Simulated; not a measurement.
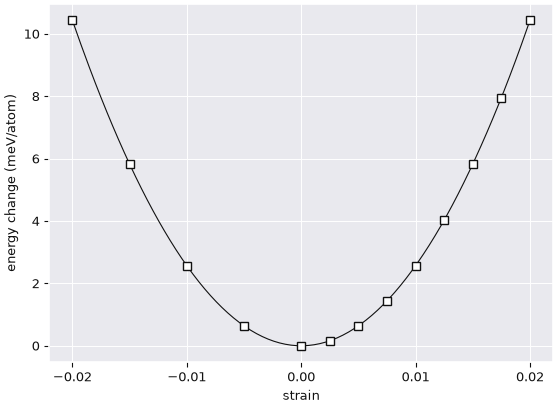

The picture above shows the energy change against strain.

Calculation: homogeneous strain of a crystal along one Voigt pattern with engineering shear, fractional coordinates fixed, by plane-wave density functional theory with PAW datasets, free energies less that of the undisturbed cell; scalar-relativistic. Level: PBEsol, no spin polarisation.

Question: For which of these solids was it computed?
A. ZrS, Fm-3m (No. 225), 18.1 Å³/atom, strain pattern [1, -1, 0, 0, 0, 0]
B. Rh, Fm-3m (No. 225), 13.5 Å³/atom, strain pattern [0, 1, 0, 0, 0, 0]
C. WSe₂, P-6m2 (No. 187), 52.9 Å³/atom, strain pattern [1, 0, 0, 0, 0, 0]
D. Mo, Im-3m (No. 229), 15.3 Å³/atom, strain pattern [0, 1, 0, 0, 0, 0]

Answer: A, ZrS: energy change from 0.00 meV/atom to 10.44 meV/atom. The others give: Rh, energy change from 0 meV/atom to 244 meV/atom; Mo, energy change from 0.00 meV/atom to 41.94 meV/atom; WSe₂, energy change from 0 meV/atom to 427 meV/atom.

For WSe₂, limits of the calculation: reference crystal is not relaxed.

For ZrS, limits of the calculation: reference crystal is not relaxed.

Timing: 36 of the runs behind this (PBEsol single point) took 3.5 to 75 s of wall time each (median 38 s), on 1 to 2 threads of various Arm Neoverse and Intel Xeon processors. The hosts were shared with other jobs. The program was a development build.
